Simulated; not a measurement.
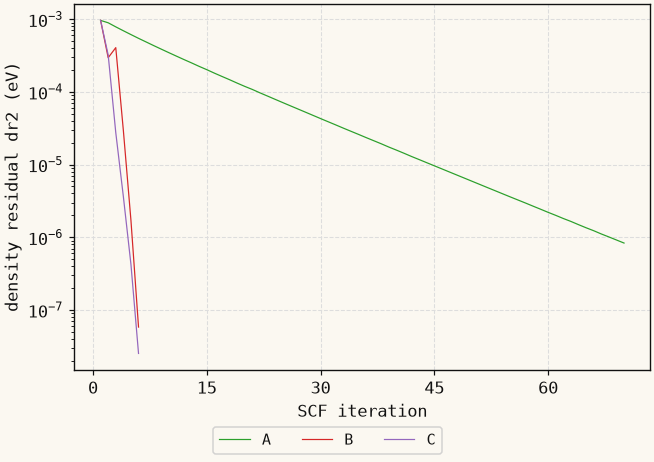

The same cell was run with different SCF settings; each curve is one run.
YF3 (Pnma, 16 atoms in the cell); DFT, PBE, PAW, plane waves, scalar-relativistic; cutoff 420 eV, 3×3×5 k-mesh, Fermi–Dirac smearing of 0.02 eV.
All start from atomic densities corrected by a trained network.

A: linear mixing, beta 0.05, no preconditioner
B: MSR1 mixing, preconditioner ldos
C: default SCF settings

Which runs converged, and in how many iterations?

Answer. Run B converged in 6 iterations. Run C converged in 6 iterations. Run A stopped unconverged after 70 (slow but unfinished convergence).

The converged runs agree in energy within 1 meV per atom.

Timing: 3 timed runs behind this (inputs of 16 atoms; 1 unconverged or failed) lasted 17 s to 1.8 min of wall time each, on 2 threads of Intel Xeon at 2.5 GHz (Skylake/Cascade Lake). The hosts were shared, and the program was a development build.
